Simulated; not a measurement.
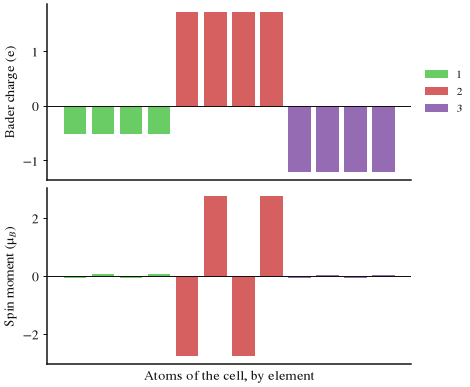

Bader charges of the atoms (positive: electrons lost), with their spin moments below.

System: CrBrO, space group Pmmn, 12 atoms in the cell, a database entry, rescaled.

Computed with an electronic-structure code: DFT with r2SCAN, PAW plane waves, spin-polarised, 3×6×3 k mesh, 500 eV cutoff, Methfessel-Paxton smearing of 0.01 eV.

> Which number is which element?

1 is Br; 2 is Cr; 3 is O. The Bader charges are Cr +1.72 e, Br −0.51 e and O −1.22 e.

This magnetic state lies 9 meV an atom above the lowest one found. The atoms aren't at rest in this cell (largest force 1.4 eV/Å), so the relaxed material can differ. The cell is at 6 GPa in this functional.

The run behind this (12 atoms in its input) took 93 s on 2 threads (processor not recorded). The program was a development build.
